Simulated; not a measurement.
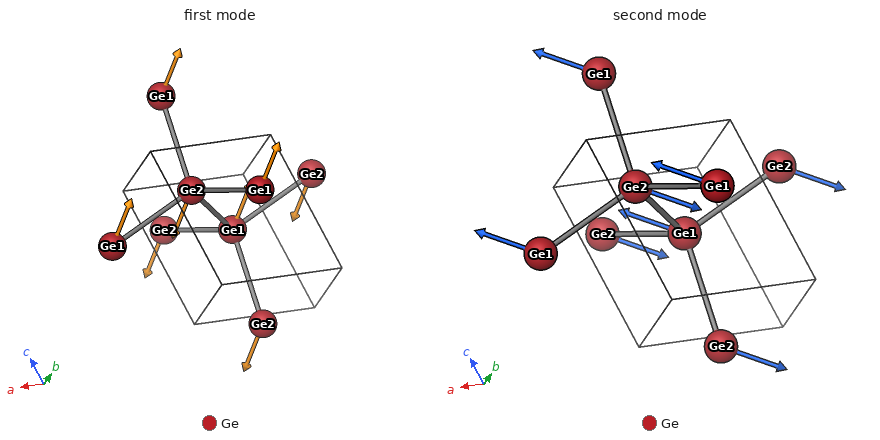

The system is Ge (Fd-3m, No. 227; 2 atoms in the cell); the picture shows the reference structure; its two panels give the patterns of the first and the second mode as arrows. 
- The energy is mapped over two normal modes frozen in (zone-centre modes of the 2-atom cell of this scan).
- The first coordinate is: amplitude of mode 4 (283 cm⁻¹), largest displacement; the second: amplitude of mode 5 (283 cm⁻¹), largest displacement.
- Nothing is relaxed (the cell and all other modes fixed).
- The grid has 7 × 7 points; 10 points were computed and 39 follow by symmetry.
- Points are written as (first, second).
- Energies are in meV per cell, from the lowest grid point.
- Computed with DFT PBEsol, scalar-relativistic, plane waves, PAW. Settings: cutoff 420 eV, k-mesh 14×14×14, gaussian smearing 0.15 eV, no spin polarisation.

Its coordinates:

```xyz
2
Lattice="0.0000 2.8379 2.8379 2.8379 0.0000 2.8379 2.8379 2.8379 0.0000" Properties=species:S:1:pos:R:3 pbc="T T T"
Ge    2.8379    2.8379    2.8379
Ge    4.2568    4.2568    4.2568
```

Range: amplitude of mode 4 (283 cm⁻¹), largest displacement from −0.084 to 0.084 Å; amplitude of mode 5 (283 cm⁻¹), largest displacement from −0.084 to 0.084 Å.

Question: What will the energy surface look like?

Answer: The lowest grid point is at (0.000 Å, 0.000 Å). It is the only kind of minimum in the scanned range. The highest grid point, (−0.084 Å, −0.084 Å), lies 305 meV above the lowest.

| second ↓, first → | −0.084 | −0.056 | −0.028 | 0.000 | 0.028 | 0.056 | 0.084 |
| --- | --- | --- | --- | --- | --- | --- | --- |
| 0.084 | 305 | 219 | 168 | 150 | 168 | 219 | 305 |
| 0.056 | 219 | 135 | 84 | 67 | 84 | 135 | 219 |
| 0.028 | 168 | 84 | 34 | 17 | 34 | 84 | 168 |
| 0.000 | 150 | 67 | 17 | 0 | 17 | 67 | 150 |
| −0.028 | 168 | 84 | 34 | 17 | 34 | 84 | 168 |
| −0.056 | 219 | 135 | 84 | 67 | 84 | 135 | 219 |
| −0.084 | 305 | 219 | 168 | 150 | 168 | 219 | 305 |

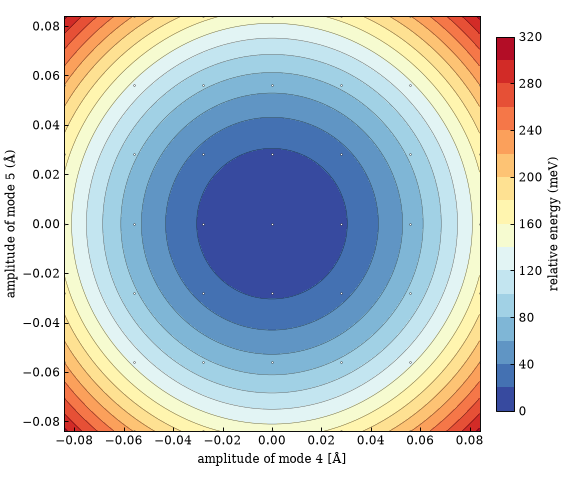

The picture shows filled contours, dots at the grid points. Between grid points the surface is interpolated.

The whole map (10 points run) took 5.9 min on 1 thread of Intel(R) Xeon(R) Platinum 8259CL CPU @ 2.50GHz (Skylake/Cascade Lake), with other jobs on the host.

PAW datasets: the set soft_1.
